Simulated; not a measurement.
# Band-structure calculation of Ni3Si

- system: Ni3Si (Pm-3m, 4 atoms in the cell)
- method: DFT PBEsol, scalar-relativistic, plane waves, PAW, no spin polarisation

The structure derives from an entry of the Crystallography Open Database. Figures and captions count atoms from 1; the log counts them from 0 in places.

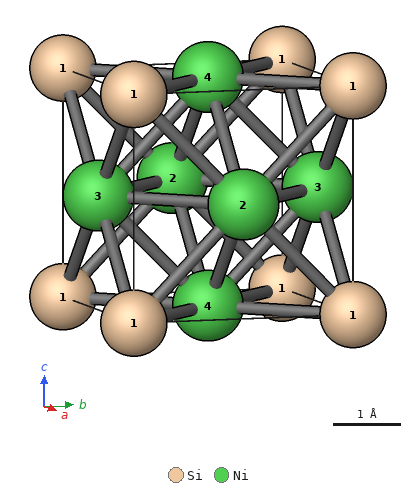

The structure as given in the input (ball-and-stick view of the cell of the calculation, seen slightly off an axis; atoms are numbered from 1 in the order of the input).

Key numbers:

- outcome: converged
- space group (tolerance 0.01 Å): Pm-3m (221)
- electrons treated: 58
- free energy: −18038.5364 eV
- Fermi energy: 18.214 eV
- gap on the k-point mesh: none (metallic)
- pressure: −0.04 GPa
- largest force (length of the vector): under 0.001 eV/Å
- hardware: 1 thread of Oxide Virtual Turin-like (Zen 5), 32 GiB of memory available, shared host
- wall time: 38 s
- peak memory: 0.5 GiB

Notes:

The run has no spin polarisation, so a magnetic state may lie lower.

The input:
```yaml
crystal:
  lattice:
    - [3.4612022582, 0.0, 0.0]
    - [0.0, 3.4612022582, 0.0]
    - [0.0, 0.0, 3.4612022582]
  atoms:
    - { symbol: Si, position: [0.0, 0.0, 0.0] }
    - { symbol: Ni, position: [0.0, 0.5, 0.5] }
    - { symbol: Ni, position: [0.5, 0.0, 0.5] }
    - { symbol: Ni, position: [0.5, 0.5, 0.0] }
basis:
  ecutwfc: 420
kpoints:
  mp_grid: { grid: [12, 12, 12] }
  band_path:
    path:
      - [[0.0, 0.0, 0.0], [0.0, 0.5, 0.0], [0.5, 0.5, 0.0], [0.0, 0.0, 0.0], [0.5, 0.5, 0.5], [0.0, 0.5, 0.0]]
      - [[0.5, 0.5, 0.5], [0.5, 0.5, 0.0]]
    npoints: 14
hamiltonian:
  xc: pbesol
scf:
  occupations: { method: gaussian, width: 0.1 }
  n_extra_bands: 10
output:
  forces: true
  stress: true
  eigenvalues: true
  populations: true
  dos: { projected: true, de: 0.02, nscf_kmesh: { grid: [18, 18, 18] } }
  bader: true
  write_density: true
  write_potential: true
  elf: true
  volumetric_format: npy
```

Run as:
```bash
dft run input.yaml --threads 1 --pin off --max-ram 2560MiB --backend cpu --events-out ev --progress --plain --runs-dir out
```

Output:
```
scf.n_extra_bands = 10 over 29 filled bands (N_el = 58.0): the run solves 39 bands
Engine: dft, x86_64-unknown-linux-gnu
Pseudopotentials: kind: paw
Pseudopotential: Si, paw, valence charge 4, recommended cutoff 420 eV (normal), Si.paw
Pseudopotential: Ni, paw, valence charge 18, recommended cutoff 420 eV (normal), Ni.paw
Functional definition: PBEsol
  exchange = pbesol_x
  correlation = pbesol_c
Crystal: 4 atoms, lattice volume = 41.465 Å³
Basis set: ecut = 420 eV, 799 PW (Γ), exchange–correlation on 48×48×48 points (8 copies of the dense FFT grid, shifted against one another)
Bands: 39, of which v1, the nominal top of the filled ones, is band 29 counted from 1 (28 counted from 0)
Symmetry: 48 space group operations
Space group: Pm-3m (ITA 221), of the structure as read, at distance tolerance 3.5e-5 Å
k-points: 84 of 1728
Non-local potential: Si, projectors of the file, l = 0: 2, l = 1: 2, l = 2: 2
Non-local potential: Ni, projectors of the file, l = 0: 3, l = 1: 2, l = 2: 3, l = 3: 1
PAW form: soft (Blöchl's): semilocal exchange-correlation on the pseudo side does not see the compensation charge
PAW frozen core: Si, regenerated for the run's functional, and the local potential with it (the file was generated under x = pbe(κ = 0.804, μ = 0.2195149727645171), c = pbe(β = 0.06672455060314922))
PAW frozen core: Ni, regenerated for the run's functional, and the local potential with it (the file was generated under x = pbe(κ = 0.804, μ = 0.2195149727645171), c = pbe(β = 0.06672455060314922))
PAW one-centre angular grid: Si, 110 points (default); XC on 64 Gauss nodes
PAW one-centre angular grid: Ni, 590 points (default); XC on 64 Gauss nodes
Initial density: superposition of atomic densities (neutral atoms: chi_scale 0, normalization atom), corrected by the library's trained network
Initial wavefunctions: pseudopotential atomic-orbital guess
Functional: x = pbesol(κ = 0.804, μ = 0.12345679012345678), c = pbesol(β = 0.046)
SCF iter   1: F=—  HF=-18038.556523 eV  |F-HF|=—  |Δ(HF+E_count)|=         —  Δρ=2.12e-2  dr2=9.44e-2  ethr=1.77e-3  ⟨swp⟩=5.2  Hψ=12581  notcnv=0  defer=27
preconditioner: auto → Kerker (q_TF=auto, 2.885 Å⁻¹)  [metal: Δε(μ)=0.027 eV  Ē_g=10.564 eV  σ=0.100 eV  W_gap=0.15  n_scr=18 (ndim 8)  ℏωp=33.6 eV  f_vac=0.001  D(μ)=2.08/eV (n_scr^D=18)]
SCF iter   2: F=—  HF=-18038.538396 eV  |F-HF|=—  |Δ(HF+E_count)|=   1.81e-2  Δρ=5.54e-3  dr2=7.39e-3  ethr=1.63e-4  ⟨swp⟩=2.6  Hψ=6609  notcnv=0  defer=265
SCF iter   3: F=—  HF=-18038.536817 eV  |F-HF|=—  |Δ(HF+E_count)|=   1.58e-3  Δρ=1.63e-3  dr2=1.07e-3  ethr=1.27e-5  ⟨swp⟩=1.5  Hψ=3422  notcnv=0  defer=265
SCF iter   4: F=—  HF=-18038.536407 eV  |F-HF|=—  |Δ(HF+E_count)|=   4.09e-4  Δρ=5.04e-4  dr2=1.55e-4  ethr=1.84e-6  ⟨swp⟩=2.0  Hψ=3993  notcnv=0  defer=265
SCF iter   5: F=—  HF=-18038.536369 eV  |F-HF|=—  |Δ(HF+E_count)|=   3.87e-5  Δρ=8.56e-5  dr2=7.43e-6  ethr=2.67e-7  ⟨swp⟩=2.0  Hψ=3665  notcnv=0  defer=265
SCF iter   6: F=—  HF=-18038.536367 eV  |F-HF|=—  |Δ(HF+E_count)|=   1.37e-6  Δρ=2.72e-5  dr2=1.41e-7  ethr=1.28e-8  ⟨swp⟩=2.0  Hψ=4476  notcnv=0  defer=265
SCF iter   7: F=-18038.536367 eV  HF=-18038.536367 eV  |F-HF|=4.30e-9  |Δ(HF+E_count)|=   1.37e-8  Δρ=6.12e-6  dr2=1.04e-8  ethr=1.72e-10  ⟨swp⟩=12.3  Hψ=23510  notcnv=0
SCF 1 converged in 7 iterations: F = -18038.536367 eV  dr2 = 1.04e-8
  greatest PAW one-centre occupation: 1.001 electrons in one spin orbital (limit 2), on the Ni atom at site 3 (counted from 0), in its partial waves of l = 1
NSCF: frozen V_eff on 86 k-points
NSCF: frozen V_eff on 220 k-points
SCF converged after 7 iterations
Free energy (F): -18038.536367 eV
Harris-Foulkes:  -18038.536367 eV  (|F-HF|=4.30e-9)
Internal energy: -18038.526274 eV  (E = F + TS)
E sigma→0 (E₀):  -18038.531321 eV
Entropy (-TS):   -0.010093 eV (-2.523 meV/atom)
Fermi energy:    18.214421 eV
--- Per-component energies (eV) ---
  E_band       = -805.859116
  E_kinetic    = 900.177002
  E_local      = -11446.293669  (includes V_loc(G=0)·N_el)
  E_nonlocal   = 1933.501358
  E_hartree    = 4881.384455
  E_xc         = -313.447386
  E_vxc        = -381.932680  (∫ρ·V_xc dr)
  E_paw        = -5284.213542  (= ΣΔE_a)
  E_vpaw       = -1574.079339  (= ΣTr[D̂ρ^β])
  E_aug_tail   = 0.001464  (compensation charges beyond the density's cutoff)
  E_ewald      = -8710.259383
  E_core_change = 0.623427  (= ΣΔE_core)
  E_smearing   = -0.010093  (= −TS)
  E_closure    = -0.000000  (closes the sum)
  Σ components = -18038.536367   (vs F -18038.536367, Δ=0.00e0)
--- Forces (eV/Å), atoms counted from 1 ---
  atom   1  Si    -0.00000000    -0.00000000    -0.00000000
  atom   2  Ni     0.00000000    -0.00000000    -0.00000000
  atom   3  Ni     0.00000000    -0.00000000    -0.00000000
  atom   4  Ni     0.00000000    -0.00000000    -0.00000000
  max |Σ_I F_I| component: 1.93e-28 eV/Å
--- Stress (GPa, compression-positive) ---
       -0.035511       0.000000       0.000000
        0.000000      -0.035511       0.000000
        0.000000       0.000000      -0.035511
  P = ⅓ Tr σ = -0.0355 GPa (-0.355 kbar)
--- Band table (eV; the first three rows and the last of 84) ---
  k-point 0: bands = ["-84.7501", "-84.7067", "-84.7067", "-45.3785", "-45.3785", "-45.3785", "-45.3104", "-45.3104", "-45.3104", "-45.1320", "-45.1320", "-45.1320", "5.9110", "13.0178", "13.8686", "13.8686", "14.4205", "14.4205", "14.4205", "16.5629", "16.5629", "16.5629", "17.2258", "17.2258", "17.2258", "17.5691", "17.5691", "17.9168", "18.2514", "18.2514", "18.2514", "23.3806", "24.6891", "24.6891", "28.9744", "28.9744", "28.9744", "32.4339", "32.4339"]
  k-point 1: bands = ["-84.7494", "-84.7074", "-84.7067", "-45.3770", "-45.3770", "-45.3764", "-45.3109", "-45.3109", "-45.3105", "-45.1344", "-45.1330", "-45.1330", "5.9955", "13.0382", "13.7512", "13.9298", "14.4152", "14.4152", "14.4457", "16.3789", "16.3789", "16.5349", "16.9630", "17.3280", "17.3280", "17.5708", "17.5809", "17.8804", "18.2515", "18.4060", "18.4060", "23.5669", "24.6674", "24.9531", "28.7082", "28.7082", "28.7695", "31.4250", "31.4250"]
  k-point 2: bands = ["-84.7475", "-84.7093", "-84.7067", "-45.3726", "-45.3726", "-45.3705", "-45.3124", "-45.3124", "-45.3109", "-45.1413", "-45.1360", "-45.1360", "6.2457", "12.9431", "13.5169", "14.1066", "14.3946", "14.3946", "14.5183", "16.1054", "16.1054", "16.4545", "16.5358", "17.3415", "17.3415", "17.4995", "17.5710", "17.7757", "18.2518", "18.8966", "18.8966", "23.7544", "24.6040", "25.8219", "27.8182", "27.8182", "28.3801", "31.2339", "31.2339"]
  k-point 83: bands = ["-84.7210", "-84.7210", "-84.7210", "-45.4049", "-45.4049", "-45.4049", "-45.3287", "-45.2477", "-45.2477", "-45.2477", "-45.0963", "-45.0963", "9.8345", "13.6583", "13.6583", "13.6583", "14.2825", "14.2825", "14.2825", "15.8558", "15.8558", "15.8558", "16.6797", "16.6797", "16.6797", "16.8969", "16.8969", "17.6010", "18.0023", "18.0023", "18.0023", "19.6170", "22.3545", "22.3545", "22.3545", "34.9768", "34.9768", "35.6990", "35.6990"]
--- Löwdin populations: 4 sites ---
  site symbol       q [e]
     0     Si      4.3767
     1     Ni     17.6389
     2     Ni     17.6389
     3     Ni     17.6389
  spilling = 0.012184 (of n_electrons = 58.000000)
--- Bader charges: 4 sites ---
  site symbol  charge [e]  shift [e]
     0     Si      0.5490     0.0057
     1     Ni     -0.1830     0.0019
     2     Ni     -0.1830     0.0019
     3     Ni     -0.1830     0.0019
  estimated error of the sums over rays = 3.4e-4 e
```

File bader_charges.tsv:
```
# site	symbol	x_ang	y_ang	z_ang	partial_charge_e	electrons	volume_ang3	relative_density_drop	shared_charge_e	partial_wave_shift_e
# quadrature_error_electrons = 3.4e-4
0	Si	0.0000	0.0000	0.0000	0.54899	13.45101	10.31	-	0.54899	0.00571
1	Ni	0.0000	1.7306	1.7306	-0.18300	28.18300	10.38	-	-0.18300	0.00190
2	Ni	1.7306	0.0000	1.7306	-0.18300	28.18300	10.38	-	-0.18300	0.00190
3	Ni	1.7306	1.7306	0.0000	-0.18300	28.18300	10.38	-	-0.18300	0.00190
```

File populations.tsv:
```
# site	symbol	l	j	q
# orbitals = lowdin
# n_electrons = 58.000000
# spilling = 0.012184
0	Si	0_3S	-	1.436847
0	Si	1_3P	-	2.939869
1	Ni	0_3S	-	1.991815
1	Ni	0_4S	-	0.743108
1	Ni	1_3P	-	5.996012
1	Ni	2_3D	-	8.907928
2	Ni	0_3S	-	1.991815
2	Ni	0_4S	-	0.743108
2	Ni	1_3P	-	5.996012
2	Ni	2_3D	-	8.907928
3	Ni	0_3S	-	1.991815
3	Ni	0_4S	-	0.743108
3	Ni	1_3P	-	5.996012
3	Ni	2_3D	-	8.907928
```

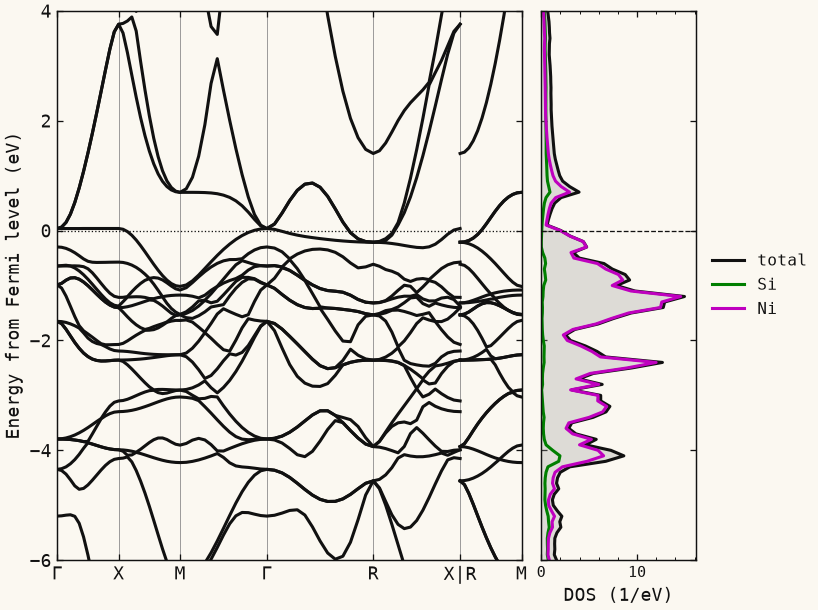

Band structure along Γ–X–M–Γ–R–X|R–M and density of states (projected on Löwdin-orthogonalised atomic shells), with energies from the Fermi level. Bands cross the Fermi level: a metal at this level of theory.

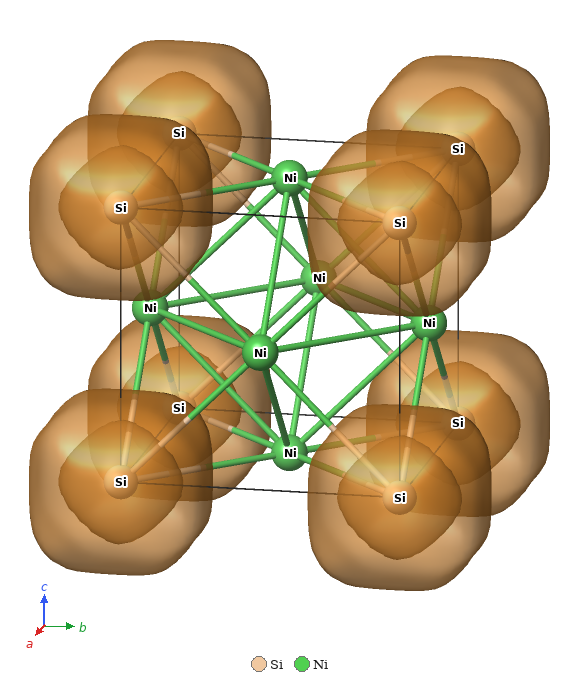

Isosurface of the ELF at 0.5 (orange), seen slightly off an axis. Only the valence region is drawn (cores and ρ < 0.01 e/Å³ removed). Sticks mark near contacts. The outline is the cell set on symmetry axes. Along the contacts the grid gives the following. Si–Ni (2.45 Å): the ELF is about 0.40 at the midpoint. Ni–Ni (2.45 Å): the ELF is about 0.25 at the midpoint; no localised pair between them. The fields are those of the smooth PAW valence density.

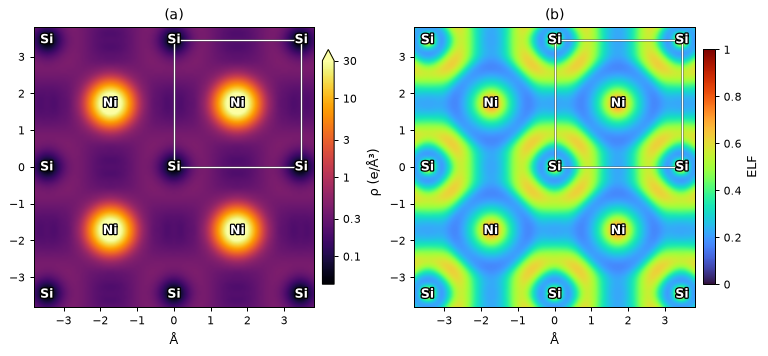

(a) valence electron density; (b) electron localisation function on the (001) plane of the conventional cell. The section cuts through Si and Ni sites. Si–Ni (2.45 Å): ρ is about 0.38 e/Å³ halfway; the ELF is about 0.40 at the midpoint. Away from the nuclei the density in this plane falls to 0.2 e/Å³ at its lowest. The strong features right at Ni lie inside the PAW spheres (semicore, d or f shells) and say nothing about bonding.

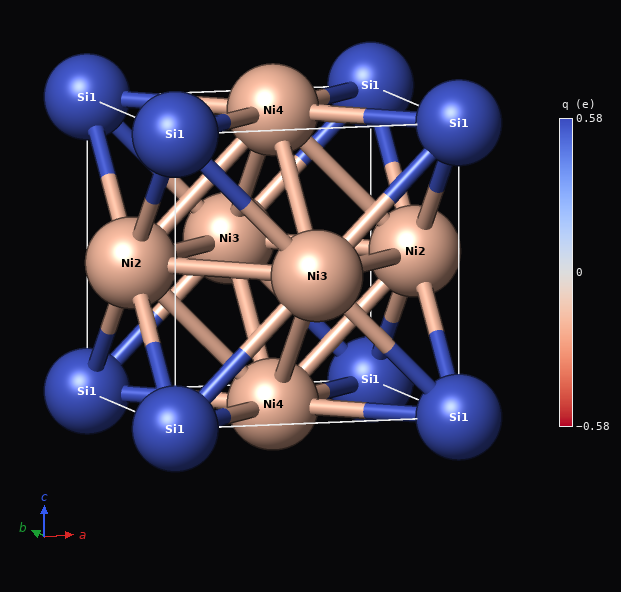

Bader charges, as the colour of each atom (ball-and-stick view of the cell of the calculation, seen slightly off an axis; atoms are numbered from 1 in the order of the input). By element: Si +0.55 and Ni −0.18 e.
